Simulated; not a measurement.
# VBiO4: what the fields show

Input

```
crystal:
  lattice:
    - [3.6207290387, -5.8122886293, -0.0364162132]
    - [3.6207290387, 5.8122886293, -0.0364162132]
    - [-3.5838704161, 0.0, 3.6572409692]
  atoms:
    - { symbol: V, position: [0.8749905341, 0.1250094659, 0.75] }
    - { symbol: V, position: [0.1250094659, 0.8749905341, 0.25] }
    - { symbol: Bi, position: [0.3749864143, 0.6250135857, 0.75] }
    - { symbol: Bi, position: [0.6250135857, 0.3749864143, 0.25] }
    - { symbol: O, position: [0.9353292232, 0.342745426, 0.639996767] }
    - { symbol: O, position: [0.657254574, 0.0646707768, 0.860003233] }
    - { symbol: O, position: [0.0646707768, 0.657254574, 0.360003233] }
    - { symbol: O, position: [0.342745426, 0.9353292232, 0.139996767] }
    - { symbol: O, position: [0.797319953, 0.7046852376, 0.8619908087] }
    - { symbol: O, position: [0.2953147624, 0.202680047, 0.6380091913] }
    - { symbol: O, position: [0.202680047, 0.2953147624, 0.1380091913] }
    - { symbol: O, position: [0.7046852376, 0.797319953, 0.3619908087] }
basis:
  ecutwfc: 500
kpoints:
  mp_grid: { grid: [6, 6, 8] }
  band_path:
    path:
      - [[0.0, 0.0, 0.0], [-0.49999308, -0.49999308, 0.49996952], [-0.24999308, -0.74999308, 0.49996952], [2.216e-05, -0.49997784, 0.49996952], [0.0, 0.0, 0.0], [0.5, -0.5, 0.0], [0.29853147, -0.70146853, 0.4029482]]
      - [[-0.29848716, -0.29848716, 0.59699085], [0.0, 0.0, 0.0]]
      - [[-0.49999308, -0.49999308, 0.49996952], [-0.49998583, -0.49998583, 0.59699085]]
      - [[0.09703281, -0.90296719, 0.4029482], [0.5, -0.5, 0.0]]
    npoints: 10
hamiltonian:
  xc: r2scan
scf:
  occupations: { method: gaussian, width: 0.02 }
  n_extra_bands: 30
output:
  forces: true
  stress: true
  eigenvalues: true
  populations: true
  dos: { projected: true, de: 0.02, nscf_kmesh: { grid: [9, 9, 12] } }
  bader: false
  write_density: true
  write_potential: true
  elf: true
  volumetric_format: npy
```

Launched as:

```sh
dft run input.yaml --threads 8 --pin off --max-ram 22528MiB --backend cpu --events-out ev --progress --plain --runs-dir out
```

Below, planes, directions and counts refer to the conventional cell (a = 5.12 Å, b = 5.12 Å, c = 11.62 Å, α = 90.00°, β = 90.00°, γ = 90.00°).

Space group I4₁/a (the run itself found C2/c); computed without spin polarisation.

Method: DFT r2SCAN, scalar-relativistic, plane waves, PAW.

The density is the valence pseudo-density of a PAW calculation; it isn't the true density close to the nuclei.

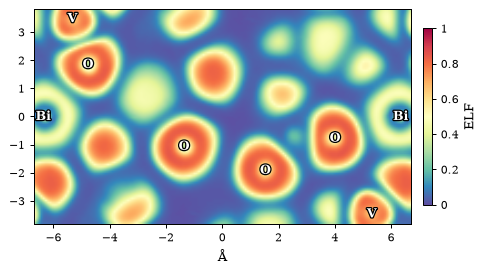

Figure 1. Electron localisation function on the (111) plane of the conventional cell.

> Read the bonding off the picture.

- The section cuts through V, Bi and O sites.
- Atoms just off the plane (V, 0.9 Å away, Bi, 0.9 Å away and O, 0.7 Å away) can leave unmarked features too.
- V–O (1.72 Å): the ELF peaks at about 0.80 in the valence shell of O, 0.5 Å from its nucleus, and is about 0.30 at the midpoint; no localised pair shows between them.
- Bi–O (2.43 Å): the ELF is about 0.20 at the midpoint: no localised pair shows between them.
- Bi–O (2.47 Å): the ELF is about 0.15 at the midpoint: no localised pair shows between them.
- The features right at V and Bi lie inside the PAW spheres, where the map follows smoothed inner orbitals and isn't to be read closely.

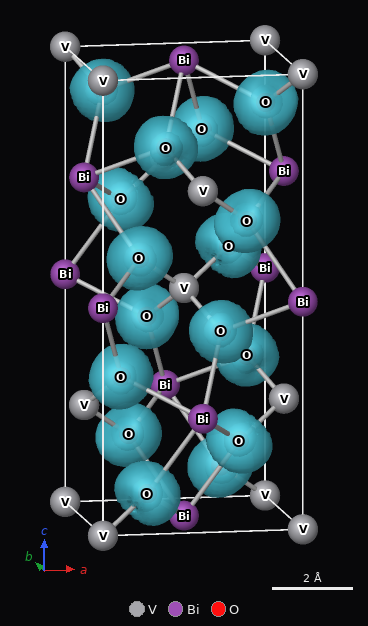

Figure 2. Isosurface of the electron localisation function at 0.75 (cyan), seen slightly off an axis. Core shells and regions of very low density are left out. Sticks mark near contacts.

> What do the ELF domains correspond to?

The ELF exceeds this value in 16 regions wrapped around O (the valence shell of each), counted in one cell of 24 atoms. Any copies at cell faces, edges or corners count once.

> Does the calculation make it a metal, or give it a gap?

It is gapped, with a Kohn–Sham gap of 2.4 eV on the k-point mesh (the band edges may lie off the mesh, which would make the gap smaller).

Run time: the r2SCAN single point behind this (12 atoms in its input) took 88 s of wall time on 8 threads of Arm Neoverse V1, with a peak memory of 3 GiB. The host was shared, so the time is rough. The program was a development build.
